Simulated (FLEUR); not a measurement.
System: MnI₂, space group P-3m1 (No. 164).

Structure:
```
CELL_PARAMETERS angstrom
4.16000 0.00000 0.00000
-2.08000 3.60267 0.00000
0.00000 0.00000 6.82000
ATOMIC_POSITIONS crystal
I 0.66667 0.33333 0.75000
I 0.33333 0.66667 0.25000
Mn 0.00000 0.00000 0.00000
```

Method: all-electron LAPW DFT, collinear spins; energies at scaled volumes of the given cell, shape and fractions fixed, counted from the fit's minimum, third-order Birch-Murnaghan fit (FLEUR MaX-R8.1 (later development tree)). Level: PBE, collinear spin.

k mesh 7×7×4; occupations Fermi–Dirac; smearing width 0.05 eV; potentials all electron; program settings basis FLAPW, kmax 4.1 1/bohr.

Describe the result: the energy against volume. The volume takes the values 32.03, 32.71, 33.39, 34.07, 34.75, 35.43, 36.11 Å³/atom.

A third-order Birch–Murnaghan fit gives V0 = 33.57 Å³/atom, B0 = 32 GPa and B′ = 4.6. The energy is 7.72 meV/atom at volume 32.03 Å³/atom and 16.87 meV/atom at 36.11 Å³/atom; the lowest computed point is at volume 33.39 Å³/atom (0.10 meV/atom), and no other minimum shows.

```json
{"volume (Å³/atom)": "32.03", "energy (meV/atom)": "7.72"}
{"volume (Å³/atom)": "32.71", "energy (meV/atom)": "2.30"}
{"volume (Å³/atom)": "33.39", "energy (meV/atom)": "0.10"}
{"volume (Å³/atom)": "34.07", "energy (meV/atom)": "0.74"}
{"volume (Å³/atom)": "34.75", "energy (meV/atom)": "3.91"}
{"volume (Å³/atom)": "35.43", "energy (meV/atom)": "9.38"}
{"volume (Å³/atom)": "36.11", "energy (meV/atom)": "16.87"}
```

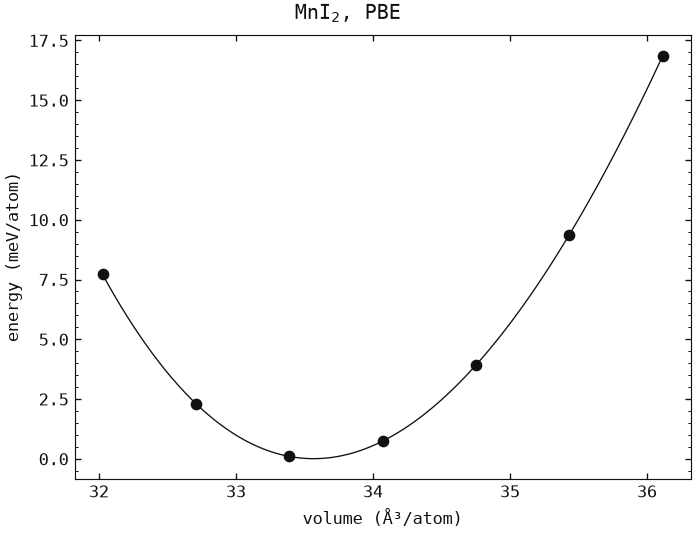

Limits of the calculation: shape and atomic fractions are frozen while scaling, which makes layered, chain and framework solids too stiff.
